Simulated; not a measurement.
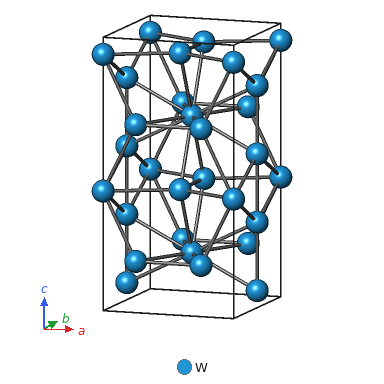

System: W, space group Pm-3n (No. 223). The picture shows the cell.

Starting cell:
```
CELL_PARAMETERS angstrom
0.00000 -5.05303 0.00000
0.00000 0.00000 -5.05303
10.10606 0.00000 0.00000
ATOMIC_POSITIONS crystal
W 0.00000 0.00000 0.43750
W 0.00000 0.00000 0.93750
W 0.50000 0.50000 0.18750
W 0.50000 0.50000 0.68750
W 0.50000 0.75000 0.93750
W 0.50000 0.75000 0.43750
W 0.50000 0.25000 0.93750
W 0.50000 0.25000 0.43750
W 0.00000 0.50000 0.06250
W 0.00000 0.50000 0.56250
W 0.00000 0.50000 0.31250
W 0.00000 0.50000 0.81250
W 0.25000 0.00000 0.18750
W 0.25000 0.00000 0.68750
W 0.75000 0.00000 0.18750
W 0.75000 0.00000 0.68750
```

Method: rigid slide of a crystal across a plane by tilting cell vector c, one fault a cell, unrelaxed, by plane-wave density functional theory with PAW datasets, free energies less that of the undisturbed cell; scalar-relativistic. Level: r2SCAN, no spin polarisation.

wave cutoff 500 eV; k mesh 8×8×4; occupations Gaussian; smearing width 0.15 eV; k shift (0, 0, 0) (mesh steps); start relaxed; height of the cut 0 (fraction of cell vector c); slip vector (1, 0) (multiples of cell vectors a and b).

The points at slip 0.6 and 0.8 follow from computed ones by symmetry.

What does the calculation give for the fault energy against slip? The slip takes the values 0.0, 0.1, 0.2, 0.4, 0.6, 0.8.

The highest fault energy among the points, a lower bound to the barrier to rigid slip along this vector, is 10700 mJ/m² at slip 0.4; no local minimum, hence no metastable fault, shows among the points.

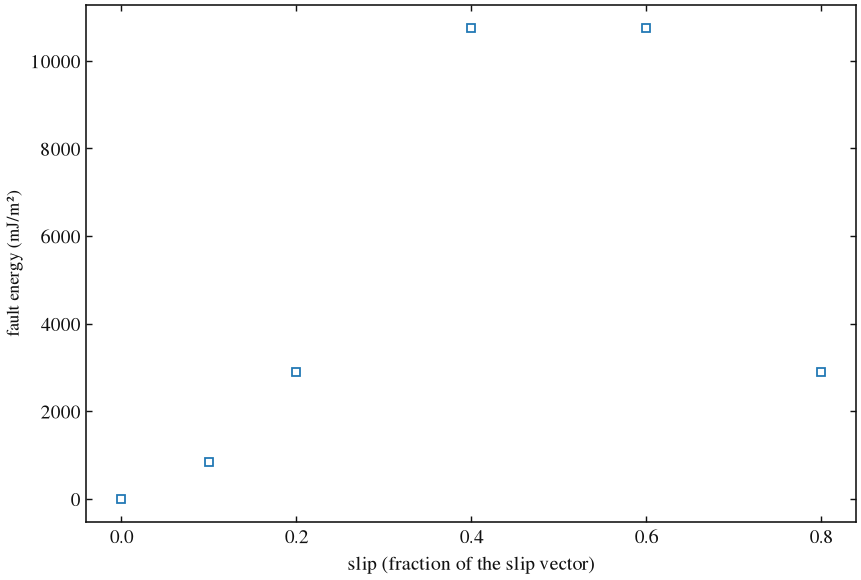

Note: atoms far too close at some points of the scan.

Run times: 4 of the runs behind this (r2SCAN single point; inputs of 16 atoms) took 66 s to 4.1 min of wall time each, on 2 threads of virtual AMD Turin (Zen 5). Launch command: `dft run input.yaml --threads 2 --pin off --max-ram 5120MiB --backend cpu --events-out ev --progress --plain --runs-dir out`. The hosts were shared, so the times are rough. The program was a development build.
